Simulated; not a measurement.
B31CN32 (cell with a defect), 64 atoms, a = 8.68 Å, b = 9.37 Å, c = 9.37 Å, α = 64.72°, β = 62.39°, γ = 62.39°.

Spin-polarised.

Theory: DFT PBE+D3(BJ), scalar-relativistic, plane waves, PAW.

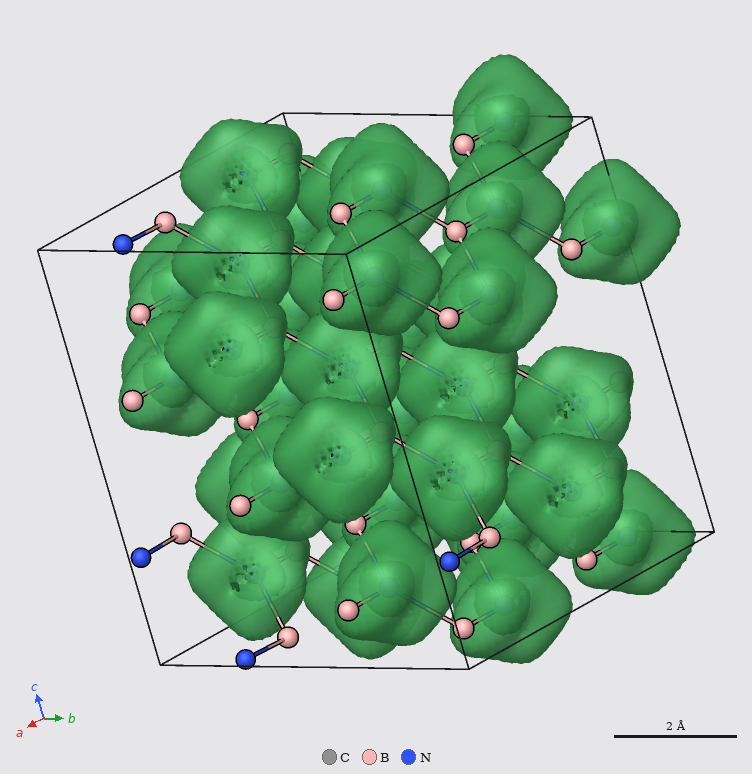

B31CN32 (cell with a defect). Isosurface of the ELF at 0.7 (green), seen slightly off an axis. Only the valence region is drawn (cores and ρ < 0.01 e/Å³ removed). Sticks mark near contacts.

Core electrons are frozen (PAW), and the valence fields are smoothed inside the atomic spheres.

**What do the ELF domains correspond to?**

At this value the surface marks out 29 regions on N in which the atom's valence shell and bonds are merged and one joined region spread over several atoms (C, N), in which their bonds and any lone pairs are merged, counted in one cell of 64 atoms. Any copies at cell faces, edges or corners count once. Along the contacts the grid gives the following. C–N (1.40 Å): the ELF peaks at about 0.90 between the atoms; localised, covalent bonding. B–N (1.44 Å): the ELF peaks at about 0.95 between the atoms (a polar covalent bond).

**Does the calculation make it a metal, or give it a gap?**

It is gapped, with a Kohn–Sham gap of 0.42 eV at the computed k-points (the band edges may lie off the mesh, which would make the gap smaller).

Time and hardware: the PBE+D3(BJ) relaxation behind this (64 atoms in its input) took 9.9 min of wall time on 4 threads of AMD EPYC (Zen 3), with a peak memory of 3.2 GiB. Command: `dft run input.yaml --threads 4 --pin off --max-ram 10240MiB --backend cpu --events-out ev --progress --plain --runs-dir out`. The host was shared, so the time is rough. The program was a development build.
